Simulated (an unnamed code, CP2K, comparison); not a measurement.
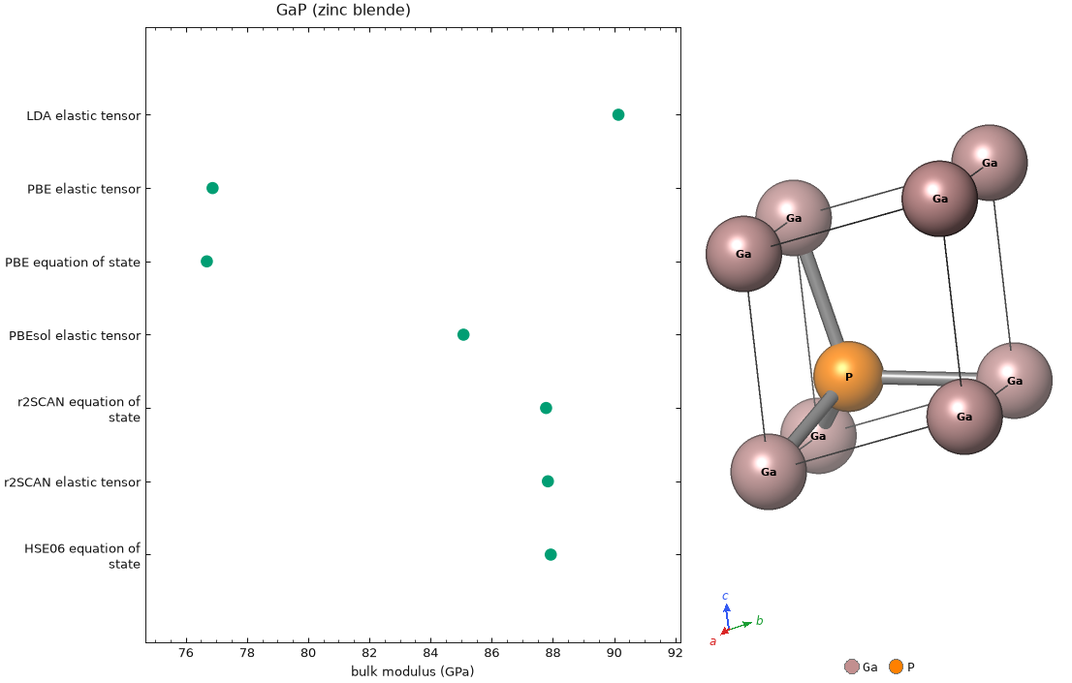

The plot gives the bulk modulus of GaP (zinc blende), space group F-43m (No. 216) by several levels of theory; the measured value is left out. The cell is drawn beside the plot.

Cell as given: a = 3.854 Å, b = 3.854 Å, c = 3.854 Å, α = 60.00°, β = 60.00°, γ = 60.00°; 2 atoms.

Calculation (unnamed code): density functional and related methods for the ideal system with static nuclei, beside a published experiment.

The measurement: single-crystal XRD in diamond anvil cell; single-crystal wafer fragment in neon medium.

Settings: LDA elastic tensor: 420 eV, k mesh 8×8×8, own relaxed cell; PBE elastic tensor: 420 eV, k mesh 8×8×8, own relaxed cell; PBE equation of state: 420 eV, k mesh 8×8×8; PBEsol elastic tensor: 420 eV, k mesh 8×8×8, own relaxed cell; r2SCAN equation of state: 500 eV, k mesh 8×8×8; r2SCAN elastic tensor: 500 eV, k mesh 8×8×8, own relaxed cell; HSE06 equation of state: 420 eV, k mesh 6×6×6.

Where a cell is printed it is the start; the values come from the cell relaxed at the level named.

**Where does the measured value lie?**

The measured value is 87.5 ± 0.6 GPa. Within the uncertainty of the measurement: r2SCAN equation of state; r2SCAN elastic tensor; HSE06 equation of state. From nearest to farthest: r2SCAN equation of state 87.78 (+0.3 %); r2SCAN elastic tensor 87.84 (+0.4 %); HSE06 equation of state 87.93 (+0.5 %); PBEsol elastic tensor 85.08 (−2.8 %); LDA elastic tensor 90.14 (+3.0 %); PBE elastic tensor 76.88 (−12 %); PBE equation of state 76.69 (−12 %) (values in GPa). The measurement lies within the span of the levels.

Note: about the measurement: Equation-of-state fit to 14 points with K' fixed at the literature value 4.5; about the measurement and the calculation: same quantity of the same zinc blende phase; room-temperature isothermal fit with K' fixed at 4.5 beside the static value; runs made as convergence tests (coarser mesh, lower cutoff, thinner slab) are left out here.

Notes kept with the whole set of runs made for this paper; some concern runs or levels that aren't shown here:
- Warning in the output of PBE, cutoff lowered to 240 eV elastic on 8×8×8: Warning: basis.ecutwfc = 240 eV is below the records' recommended 420 eV, and the density's cutoff is lower with it unless basis.ecutrho_ratio is high enough to keep the records' density cutoff: compare with a run at a higher cutoff
- Levels with a program named in square brackets are cheap methods (force fields, semi-empirical and tight-binding models, small bases), run as shipped; force fields were fitted by their makers to measured properties of such substances, so their agreement is no prediction.
- The PBE, cutoff lowered to 240 eV energy-volume fit is poor and is not used.
- The levels marked 'coarse k mesh' or 'cutoff lowered' are unconverged on purpose, to show what the saving costs.
- The runs used are flagged as follows: the cutoff lies below the one recommended for the datasets (PBE, cutoff lowered to 240 eV elastic on 8×8×8).

Cost: LDA cell relaxation in the unnamed code, 1.9 s on one thread; PBE cell relaxation in the unnamed code (3 runs), 1.6 to 28 s each on one thread; HSE06 cell relaxation in the unnamed code, 18 s on 4 threads; LDA elastic-constant run in the unnamed code, 30 s on one thread; PBEsol elastic-constant run in the unnamed code, 1.8 min on one thread. Each time covers all that its run computed. Some hosts were shared with other jobs. The unnamed code was a development build.
